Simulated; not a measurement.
**Two runs on Zn**

System: Zn (P6₃/mmc, 2 atoms in the cell).
Method of run 1: DFT PBE, scalar-relativistic, plane waves, PAW, no spin polarisation.

The structure was made by swapping elements on the sites of another compound; it need not be a known phase. Text and figures count atoms from 1; the logs count them from 0 in places.

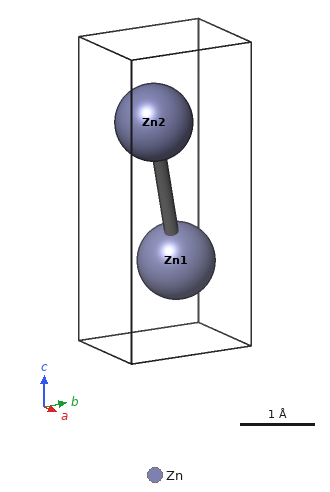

**Figure 1.** The input geometry (ball-and-stick view of the cell of the calculation, seen slightly off an axis; atoms are numbered from 1 in the order of the input).

## The input, run 1
```yaml
crystal:
  lattice:
    - [2.3899373741, 0.0, 0.0]
    - [-1.1949686871, 2.0697464794, 0.0]
    - [0.0, 0.0, 4.1579995611]
  atoms:
    - { symbol: Zn, position: [0.3333333333, 0.6666666667, 0.25] }
    - { symbol: Zn, position: [0.6666666667, 0.3333333333, 0.75] }
basis:
  ecutwfc: 420
kpoints:
  mp_grid: { grid: [9, 9, 4] }
hamiltonian:
  xc: pbe
scf:
  occupations: { method: gaussian, width: 0.1 }
output:
  forces: true
  stress: true
  eigenvalues: true
```

Hardware: 1 thread of an x86-64 CPU, shared host.

## Output, shortened to warnings, some set-up lines, iterations and results (run 1)
```
Basis set: ecut = 420 eV, 385 PW (Γ), exchange–correlation on 32×32×60 points (8 copies of the dense FFT grid, shifted against one another)
Symmetry: 24 space group operations
k-points: 36 of 324
Initial density: superposition of atomic densities (neutral atoms: chi_scale 0, normalization atom), corrected by the library's trained network
[...]
SCF iter   1: F=—  HF=-6636.537433 eV  |F-HF|=—  |Δ(HF+E_count)|=         —  Δρ=2.50e-3  dr2=4.56e-4  ethr=1.77e-3  ⟨swp⟩=5.0  Hψ=2874  notcnv=0
SCF iter   2: F=—  HF=-6636.538369 eV  |F-HF|=—  |Δ(HF+E_count)|=   9.36e-4  Δρ=1.26e-3  dr2=1.69e-4  ethr=1.90e-6  ⟨swp⟩=2.5  Hψ=1347  notcnv=0
SCF iter   3: F=—  HF=-6636.538418 eV  |F-HF|=—  |Δ(HF+E_count)|=   4.97e-5  Δρ=9.46e-4  dr2=7.48e-5  ethr=7.06e-7  ⟨swp⟩=2.0  Hψ=998  notcnv=0
SCF iter   4: F=—  HF=-6636.538388 eV  |F-HF|=—  |Δ(HF+E_count)|=   3.02e-5  Δρ=6.00e-5  dr2=3.60e-7  ethr=3.12e-7  ⟨swp⟩=2.0  Hψ=952  notcnv=0
SCF iter   5: F=-6636.538388 eV  HF=-6636.538388 eV  |F-HF|=6.10e-10  |Δ(HF+E_count)|=   4.11e-7  Δρ=7.69e-6  dr2=5.53e-9  ethr=1.50e-9  ⟨swp⟩=2.0  Hψ=1009  notcnv=0
SCF iter   6: F=-6636.538388 eV  HF=-6636.538388 eV  |F-HF|=4.62e-10  |Δ(HF+E_count)|=   1.47e-9  Δρ=4.90e-6  dr2=2.59e-9  ethr=2.30e-11  ⟨swp⟩=2.6  Hψ=2310  notcnv=0
SCF 1 converged in 6 iterations: F = -6636.538388 eV  dr2 = 2.59e-9
SCF converged after 6 iterations
Free energy (F): -6636.538388 eV
Harris-Foulkes:  -6636.538388 eV  (|F-HF|=4.62e-10)
Internal energy: -6636.534128 eV  (E = F + TS)
E sigma→0 (E₀):  -6636.536258 eV
Entropy (-TS):   -0.004260 eV (-2.130 meV/atom)
Fermi energy:    18.356544 eV
--- Per-component energies (eV) ---
  E_band       = 238.634933
  E_kinetic    = 272.940350
  E_local      = -2531.612085  (includes V_loc(G=0)·N_el)
  E_nonlocal   = 1216.470058
  E_hartree    = 1082.908550
  E_xc         = -282.760047
  E_vxc        = -115.052256  (∫ρ·V_xc dr)
  E_paw        = -3642.154318  (= ΣΔE_a)
  E_vpaw       = -769.930910  (= ΣTr[D̂ρ^β])
  E_aug_tail   = -0.000638  (compensation charges beyond the density's cutoff)
  E_ewald      = -2752.325997
  E_smearing   = -0.004260  (= −TS)
  E_closure    = 0.000000  (closes the sum)
  Σ components = -6636.538388   (vs F -6636.538388, Δ=0.00e0)
--- Forces (eV/Å), atoms counted from 1 ---
  atom   1  Zn     0.00000000    -0.00000000    -0.00000000
  atom   2  Zn    -0.00000000     0.00000000     0.00000000
  max |Σ_I F_I| component: 0.00e0 eV/Å
--- Stress (GPa, compression-positive) ---
       78.272198      -0.000000      -0.000000
       -0.000000      78.272198      -0.000000
       -0.000000      -0.000000      65.651776
  P = ⅓ Tr σ = 74.0654 GPa (740.654 kbar)
```

The input of run 2 differs as follows (lines with − go, lines with + come):
```diff
-  mp_grid: { grid: [9, 9, 4] }
+  mp_grid: { grid: [21, 21, 10] }
```

What does this change do to the results?

The free energy of run 2 is 19.3 meV per atom lower, which measures how much it depends on this numerical setting. The pressure goes from 74.07 to 73.48 GPa. The SCF takes 7 iterations against 6. The irreducible k-points go from 36 to 288.

## Output, shortened to warnings, some set-up lines, iterations and results (run 2)
```
Basis set: ecut = 420 eV, 385 PW (Γ), exchange–correlation on 32×32×60 points (8 copies of the dense FFT grid, shifted against one another)
Symmetry: 24 space group operations
k-points: 288 of 4410
Initial density: superposition of atomic densities (neutral atoms: chi_scale 0, normalization atom), corrected by the library's trained network
[...]
SCF iter   1: F=—  HF=-6636.575943 eV  |F-HF|=—  |Δ(HF+E_count)|=         —  Δρ=2.36e-3  dr2=3.33e-4  ethr=1.77e-3  ⟨swp⟩=5.1  Hψ=23256  notcnv=0
SCF iter   2: F=—  HF=-6636.577029 eV  |F-HF|=—  |Δ(HF+E_count)|=   1.09e-3  Δρ=1.21e-3  dr2=1.20e-4  ethr=1.39e-6  ⟨swp⟩=2.7  Hψ=11623  notcnv=0
SCF iter   3: F=—  HF=-6636.577103 eV  |F-HF|=—  |Δ(HF+E_count)|=   7.38e-5  Δρ=9.09e-4  dr2=7.19e-5  ethr=5.01e-7  ⟨swp⟩=2.0  Hψ=8059  notcnv=0
SCF iter   4: F=—  HF=-6636.577068 eV  |F-HF|=—  |Δ(HF+E_count)|=   3.46e-5  Δρ=6.16e-5  dr2=3.25e-7  ethr=2.99e-7  ⟨swp⟩=2.0  Hψ=7645  notcnv=0
SCF iter   5: F=—  HF=-6636.577068 eV  |F-HF|=—  |Δ(HF+E_count)|=   1.87e-7  Δρ=4.06e-5  dr2=1.57e-7  ethr=1.35e-9  ⟨swp⟩=3.1  Hψ=10248  notcnv=0
SCF iter   6: F=—  HF=-6636.577068 eV  |F-HF|=—  |Δ(HF+E_count)|=   4.45e-7  Δρ=1.14e-5  dr2=9.20e-9  ethr=4.17e-10  ⟨swp⟩=6.5  Hψ=24686  notcnv=0
SCF iter   7: F=-6636.577068 eV  HF=-6636.577068 eV  |F-HF|=3.01e-9  |Δ(HF+E_count)|=   5.39e-8  Δρ=1.60e-6  dr2=1.65e-10  ethr=3.83e-11  ⟨swp⟩=5.4  Hψ=20465  notcnv=0
SCF 1 converged in 7 iterations: F = -6636.577068 eV  dr2 = 1.65e-10
SCF converged after 7 iterations
Free energy (F): -6636.577068 eV
Harris-Foulkes:  -6636.577068 eV  (|F-HF|=3.01e-9)
Internal energy: -6636.575137 eV  (E = F + TS)
E sigma→0 (E₀):  -6636.576102 eV
Entropy (-TS):   -0.001930 eV (-0.965 meV/atom)
Fermi energy:    18.418160 eV
--- Per-component energies (eV) ---
  E_band       = 238.522976
  E_kinetic    = 272.893037
  E_local      = -2531.555001  (includes V_loc(G=0)·N_el)
  E_nonlocal   = 1216.475798
  E_hartree    = 1082.881248
  E_xc         = -282.741369
  E_vxc        = -115.033699  (∫ρ·V_xc dr)
  E_paw        = -3642.202214  (= ΣΔE_a)
  E_vpaw       = -770.018580  (= ΣTr[D̂ρ^β])
  E_aug_tail   = -0.000638  (compensation charges beyond the density's cutoff)
  E_ewald      = -2752.325997
  E_smearing   = -0.001930  (= −TS)
  E_closure    = 0.000000  (closes the sum)
  Σ components = -6636.577068   (vs F -6636.577068, Δ=0.00e0)
--- Forces (eV/Å), atoms counted from 1 ---
  atom   1  Zn     0.00000000     0.00000000    -0.00000000
  atom   2  Zn    -0.00000000     0.00000000     0.00000000
  max |Σ_I F_I| component: 1.11e-16 eV/Å
--- Stress (GPa, compression-positive) ---
       78.647511      -0.000000      -0.000000
       -0.000000      78.647511      -0.000000
       -0.000000      -0.000000      63.143288
  P = ⅓ Tr σ = 73.4794 GPa (734.794 kbar)
```

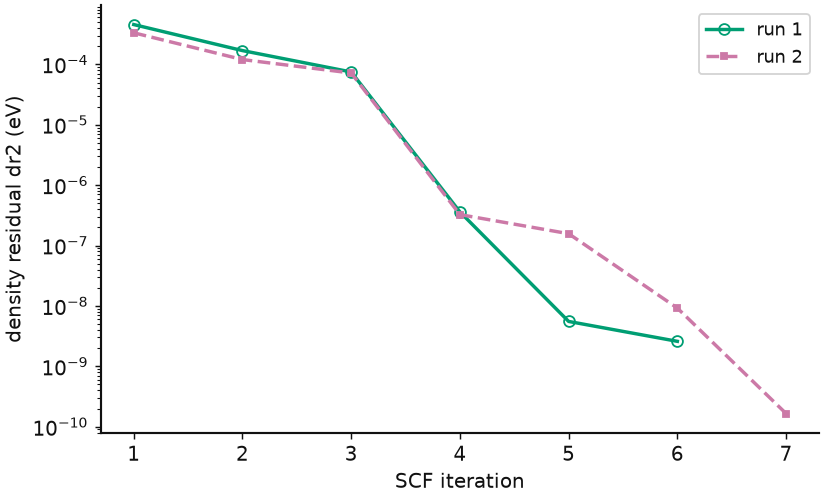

**Figure 2.** Convergence of the two runs: density residual dr2 against the SCF iteration. Run 1 takes 6 iterations in all, and run 2 takes 7.

## The two runs side by side

```tsv
quantity	run 1	run 2
outcome	converged	converged
free energy per atom (eV)	−3318.2692	−3318.2885
energy per atom, smearing taken to zero (eV)	−3318.2681	−3318.2881
gap on the mesh (eV)	0.00	0.00
pressure (GPa)	74.07	73.48
largest force (eV/Å)	0.000	0.000
SCF iterations	6	7
irreducible k-points	36	288
plane waves at Γ	385	385
```

For run 1: The cell is under a pressure of 74 GPa at this level, so it is not at its volume of zero pressure. For run 2: The cell is under a pressure of 73 GPa at this level, so it is not at its volume of zero pressure.

Cost: of two timed runs behind this (PBE single point; inputs of 2 atoms), the shorter took 0.46 s of wall time and the longer 3.2 s, on one thread (processor not recorded). The program was a development build.
